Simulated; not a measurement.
CSO

Input file:

```
crystal:
  lattice:
    - [2.8047047458, 1.61929704, 1.8674328962]
    - [-2.8047047458, 1.61929704, 1.8674328962]
    - [0.0, -3.2385940799, 1.8674328962]
  atoms:
    - { symbol: C, position: [0.8000902097, 0.8000902097, 0.8000902097] }
    - { symbol: S, position: [0.5231079167, 0.5231079167, 0.5231079167] }
    - { symbol: O, position: [1.0070018737, 1.0070018737, 1.0070018737] }
basis:
  ecutwfc: 500
kpoints:
  mp_grid: { grid: [6, 6, 6] }
hamiltonian:
  xc: r2scan
  dispersion: d3bj
scf:
  occupations: { method: fixed }
output:
  forces: true
  stress: true
  eigenvalues: true
  write_density: true
  write_potential: true
  elf: true
  volumetric_format: npy
relax:
  adjacent_minimum: "off"
  f_tol: 0.002
  max_steps: 60
  cell: { stress_tol: 0.02, p_target: 2.7 }
```

Launched as:

```sh
dft run input.yaml --threads 4 --pin off --max-ram 10240MiB --backend cpu --events-out ev --progress --plain --runs-dir out
```

Below, planes, directions and counts refer to the conventional cell (a = 5.60 Å, b = 5.60 Å, c = 5.62 Å, α = 90.00°, β = 90.00°, γ = 120.00°).

The fields are those of the run's last geometry, not of the input's.

Space group R3m; a cell that goes back to a database of computed crystals (as listed there, or changed since), not necessarily the ambient phase; computed pressure about 3 GPa in this cell.

Computed with DFT r2SCAN+D3(BJ), scalar-relativistic, plane waves, PAW.

> What will maps of the valence pseudo-density and electron localisation function show?

C–O (1.16 Å): ρ at the midpoint is about 3.8 e/Å³; the ELF peaks at about 0.85 between the atoms (inside overlapping PAW spheres, so only a guide) (a multiple bond).
C–S (1.55 Å): ρ is about 1.8 e/Å³ halfway; the ELF peaks at about 0.85 between the atoms; a covalent bond.

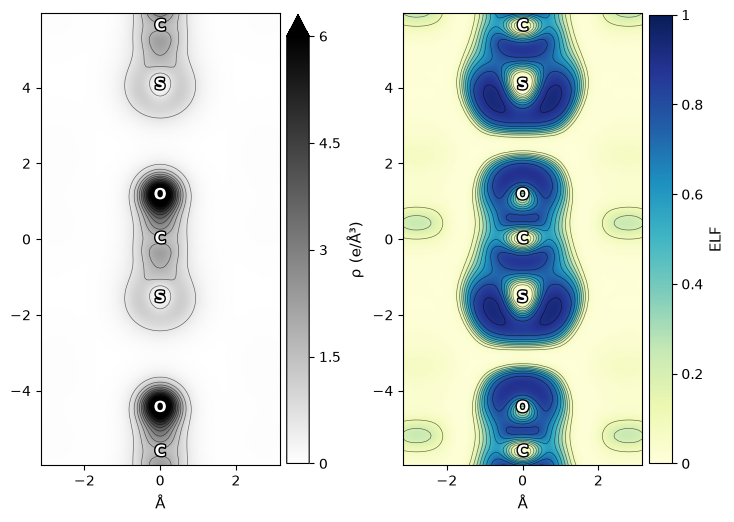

Computed valence pseudo-density and electron localisation function on the (010) plane of the conventional cell, in this order. 

Run time: the r2SCAN+D3(BJ) cell relaxation behind this (3 atoms in its input) took 37 s on 4 threads of Intel Xeon at 2.5 GHz (Skylake/Cascade Lake), with a peak memory of 0.5 GiB. The host was shared with other jobs. The program was a development build.
